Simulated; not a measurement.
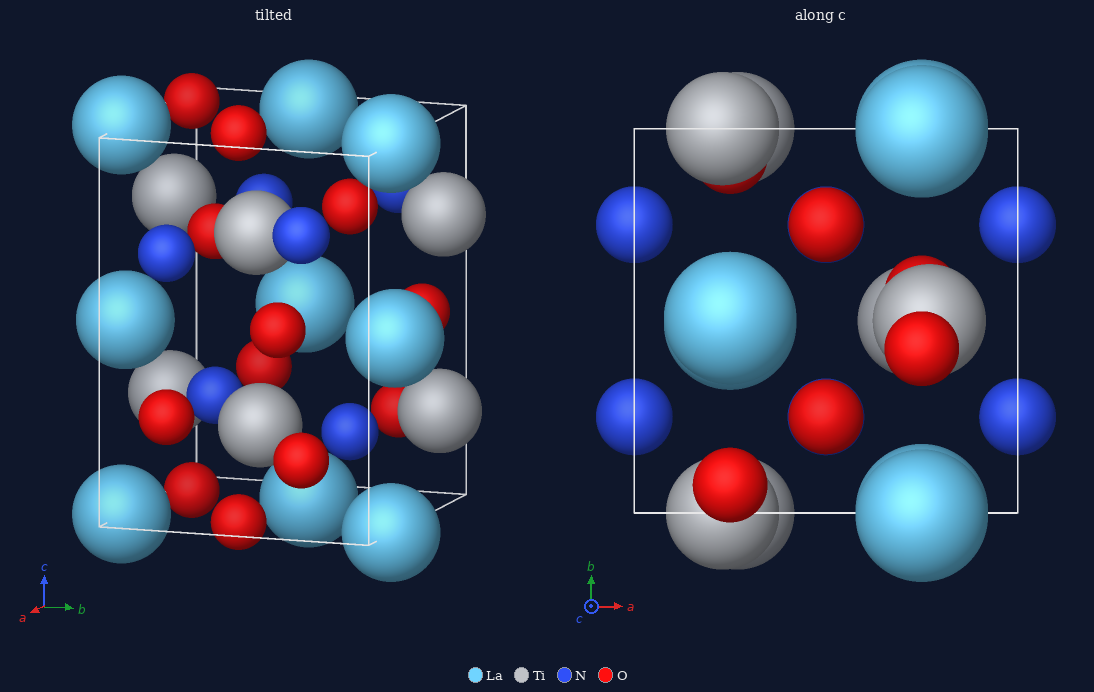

Shown here is a spheres-only view of the crystal, taken slightly off an axis and along the c axis. The edges of the conventional unit cell are marked.

LaTiNO$_{2}$, space group I2_12_12_1 (No. 24), a = 5.614 Å, b = 5.629 Å, c = 7.778 Å, α = 90.00°, β = 90.00°, γ = 90.00°. Starting structure: a structure listed in the Materials Project. Earlier steps of the study may have refined or changed the cell and positions. It was run through an electronic-structure code as a DFT input.

This one geometry was computed with an electronic-structure code (DFT, plane waves, PAW) at six levels of theory: PBE, PBE with spin-orbit coupling, Hartree-Fock, PBE0, dielectric-dependent PBE0 (fraction 1/eps_inf of PBE) and HSE06. It was relaxed beforehand with r2SCAN.

**Which level gives the highest pressure at this volume, and what does that say about its equilibrium volume?**

Highest: Hartree-Fock (3.8 GPa), which points to the largest equilibrium volume. Lowest, with the smallest volume: PBE0 (-2.5 GPa) and HSE06 (-2.5 GPa). Levels within 0.5 GPa of each other can't be told apart.

**How does the band gap change with the level of theory?**

PBE with spin-orbit coupling: a gap of 1.32 eV, indirect; PBE: a gap of 1.32 eV, indirect; dielectric-dependent PBE0 (fraction 1/eps_inf of PBE): a gap of 2.07 eV, indirect; HSE06: a gap of 2.29 eV, indirect; PBE0: a gap of 2.99 eV, indirect; Hartree-Fock: a gap of 9.35 eV, direct.

**Collect the results in a table.**

| level | cutoff (eV) | k-mesh of the run's cell | gap (eV) | pressure (GPa) |
| --- | --- | --- | --- | --- |
| PBE | 420 | 6×6×6 | 1.32 | 2.8 |
| PBE with spin-orbit coupling | 420 | 6×6×6 | 1.32 | 2.8 |
| Hartree-Fock | 420 | 4×4×4 | 9.35 | 3.8 |
| PBE0 | 420 | 4×4×4 | 2.99 | -2.5 |
| dielectric-dependent PBE0 (fraction 1/eps_inf of PBE) | 420 | 4×4×4 | 2.07 | 0.3 |
| HSE06 | 420 | 4×4×4 | 2.29 | -2.5 |

Gaps are taken on the k-mesh, the band path or extra points of each run.

Run times: 6 timed runs behind this (inputs of 10 atoms) took 23 s to 6.1 min of wall time each (median 1.7 min), on 2 threads of AMD EPYC 7R13 (Zen 3), plus one NVIDIA H100 GPU for 5 of the runs. For example: PBE band structure, 23 s on 2 threads; HSE06 single point, 89 s on one NVIDIA H100 GPU, with 2 threads; PBE0 single point, 2 min on one NVIDIA H100 GPU, with 2 threads. The times give a sense of scale, and aren't a controlled comparison. The hosts were shared with other jobs. The program was a development build.
